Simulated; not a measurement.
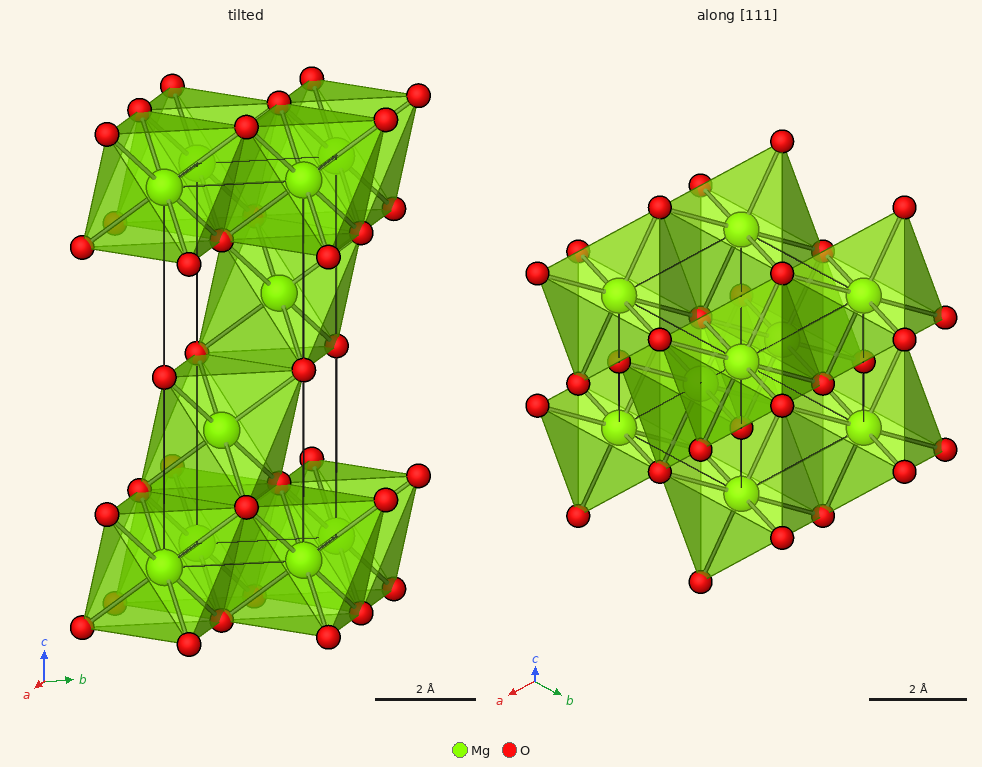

The image is a polyhedral drawing of a crystal, viewed slightly off an axis and along [111]. The wireframe shows the conventional unit cell. Some neighbours outside the box are added. Cell: a = 2.943 Å, b = 2.943 Å, c = 7.786 Å, α = 90.00°, β = 90.00°, γ = 120.00°.

Description:

The material is MgO. It belongs to space group R-3m (No. 166) and has a rhombohedral (trigonal R) lattice. Content of the cell: 3 Mg, 3 O (Z = 3). The polyhedra are MgO6 octahedra; they share corners and edges. Mg is coordinated by six O in an octahedral arrangement at about 2.1 Å. O is linked to six Mg in an octahedral arrangement at about 2.1 Å. The bonds build a three-dimensional framework.

Provenance: a measured structure from the Crystallography Open Database. The cell was then strained or its atoms displaced on purpose. It was run through an electronic-structure code as a DFT input.

Timing: the PBE single point behind this (2 atoms in its input) took 1.2 s of wall time on one thread of Intel Xeon Platinum 8488C (Sapphire Rapids), with a peak memory of 0.34 GiB. The host was shared, so the time is rough. The program was a development build.
